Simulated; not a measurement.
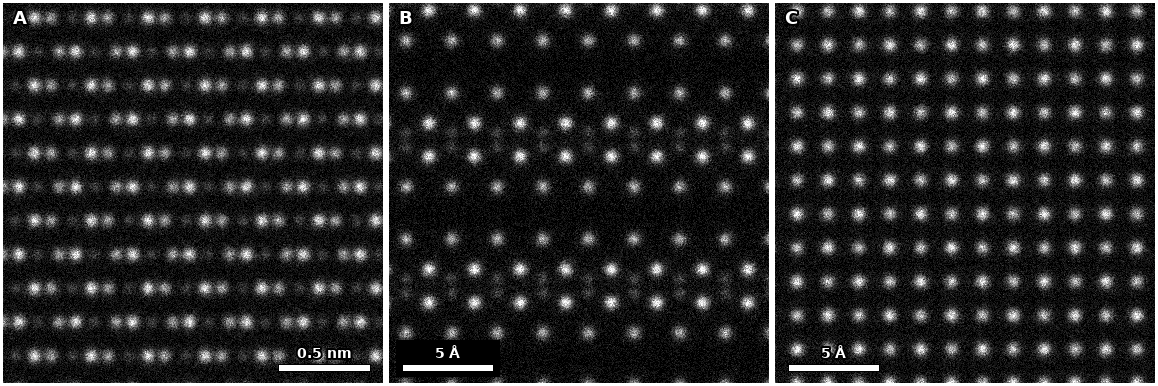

Three views of TiClO (Pmmn, No. 59) along different zone axes. Simulation: incoherent imaging, intensity Z^1.8 per atom, probe width 0.50 Å, thin sample. The probe carries 25 % of its weight in a tail 2.5 times as wide. The display is stretched by a gamma of 0.8; percentages refer to the linear signal. Shot noise was added. Structure: the end point of a relaxation with DFT, PAW plane waves, r2scan.

```cif
data_structure
_symmetry_space_group_name_H-M 'P 1'
_symmetry_Int_Tables_number 1
_cell_length_a 3.4500
_cell_length_b 3.7788
_cell_length_c 8.1667
_cell_angle_alpha 90.000
_cell_angle_beta 90.000
_cell_angle_gamma 90.000
_cell_volume 106.47
loop_
_atom_site_label
_atom_site_type_symbol
_atom_site_fract_x
_atom_site_fract_y
_atom_site_fract_z
_atom_site_occupancy
Ti1 Ti 0.00000 0.50000 0.11370 1
Ti2 Ti 0.50000 0.00000 0.88630 1
Cl1 Cl 0.50000 0.50000 0.32085 1
Cl2 Cl 0.00000 0.00000 0.67915 1
O1 O 0.50000 0.50000 0.94926 1
O2 O 0.00000 0.00000 0.05074 1
```

### Match the panels to the zone axes [001], [101] and [110].

A is [101]: projected cell 3.18 × 3.78 Å, 90°, plane group p2mg. B is [110]: projected cell 2.55 × 8.17 Å, 90°, plane group p2mm. C is [001]: projected cell 2.56 × 2.56 Å, 95°, plane group c2mm.

The run behind this (6 atoms in its input) took 1.8 min of wall time on 2 threads of Intel Xeon 6975P-C (Granite Rapids). Launch command: `dft run input.yaml --threads 2 --pin off --max-ram 4096MiB --backend cpu --events-out ev --progress --plain --runs-dir out`. The host was shared, and the program was a development build.
